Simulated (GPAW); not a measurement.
ScAs

Input file:

```
from ase import Atoms
from ase.dft.bandgap import bandgap
from ase.io import write
from ase.units import Bohr, GPa
from gpaw import GPAW, PW
from gpaw.elf import elf_from_dft_calculation

atoms = Atoms(['As', 'Sc'],
              cell=[[0.0, 2.732, 2.732],
                    [2.732, 0.0, 2.732],
                    [2.732, 2.732, 0.0]],
              scaled_positions=[[0.5, 0.5, 0.5],
                                [0.0, 0.0, 0.0]],
              pbc=True)

calc = GPAW(mode=PW(600),
            xc='PBE',
            kpts={'size': (8, 8, 8), 'gamma': True},
            occupations={'name': 'methfessel-paxton', 'order': 0, 'width': 0.013000000000000001},
            nbands=18,
            convergence={'density': 1e-05, 'energy': 1e-05},
            maxiter=150,
            txt='gpaw.txt')
atoms.calc = calc
energy = atoms.get_potential_energy()
forces = atoms.get_forces()
stress = atoms.get_stress()
calc.write('gs.gpw')
write('result.traj', atoms)
print(f'Energy: {energy:.6f} eV')
print('Forces (eV/A):')
print(forces.round(4))
print('Stress (GPa):', (stress / GPa).round(3))
print('Fermi level:', round(calc.get_fermi_level(), 4), 'eV')
print(f'Gap: {bandgap(calc)[0]:.4f} eV, direct: {bandgap(calc, direct=True)[0]:.4f} eV')

# fields on the real-space grid
write('density.cube', atoms, data=calc.get_pseudo_density() * Bohr**3)
write('potential.cube', atoms, data=calc.get_electrostatic_potential())
write('elf.cube', atoms, data=elf_from_dft_calculation(calc).data)
```

Command:

```sh
OMP_NUM_THREADS=1 python run.py
```

Below, planes, directions and counts refer to the conventional cell (a = 5.46 Å, b = 5.46 Å, c = 5.46 Å, α = 90.00°, β = 90.00°, γ = 90.00°).

Space group Fm-3m.

Theory: Kohn-Sham DFT of a periodic cell, PBE, GPAW PAW data sets (gpaw-data 1.2.1) in GPAW.

The density is the valence pseudo-density of a PAW calculation; it isn't the true density close to the nuclei.

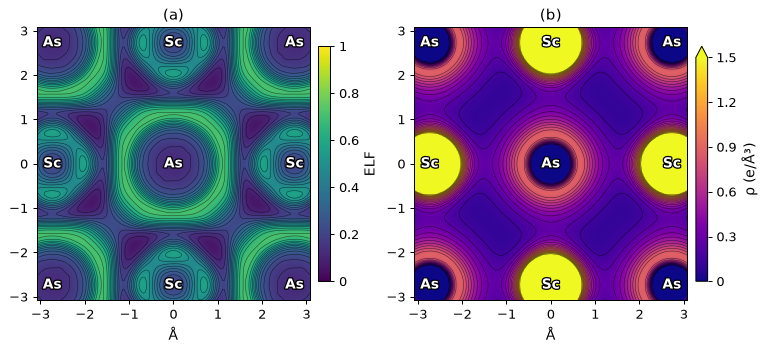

Figure 1. (a) electron localisation function; (b) valence pseudo-density on the (001) plane of the conventional cell.

Question: Describe what can be read from this map.

Answer: The section cuts through As and Sc sites. Sc–As (2.73 Å): ρ at the midpoint is about 0.28 e/Å³; the ELF peaks at about 0.70 in the valence shell of As, 1.1 Å from its nucleus, and is about 0.45 at the midpoint. Between the atoms the lowest density in this plane is 0.1 e/Å³. The features right at Sc lie inside the PAW spheres, where the map follows smoothed inner orbitals and isn't to be read closely.

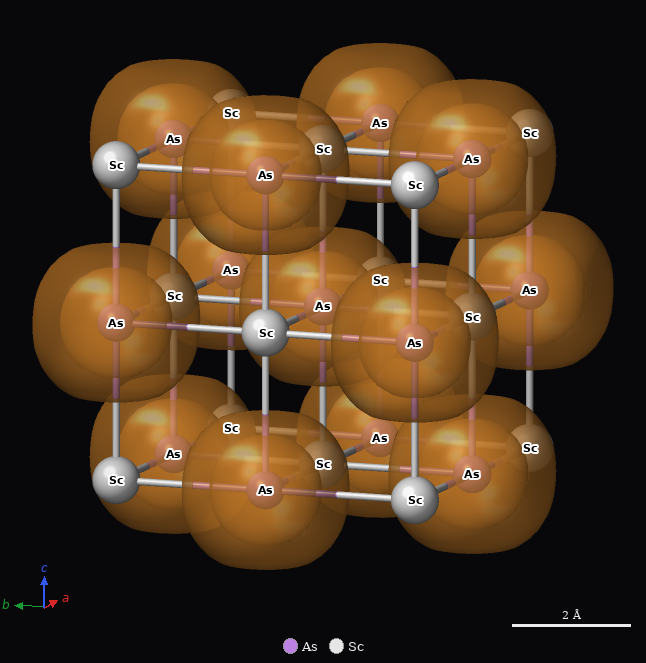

Figure 2. Isosurface of the ELF at 0.55 (orange), seen at an oblique angle. Core shells and regions of very low density are left out. Sticks mark near contacts.

Question: Where are the electrons localised?

Answer: The ELF exceeds this value in four regions wrapped around As (the valence shell of each), counted in one cell of 8 atoms. Regions shared between cells count once.

Run time: the PBE single point behind this (2 atoms in its input) took 14 s of wall time on one thread of Arm Neoverse V2. The host was shared with other jobs, which can slow a run.
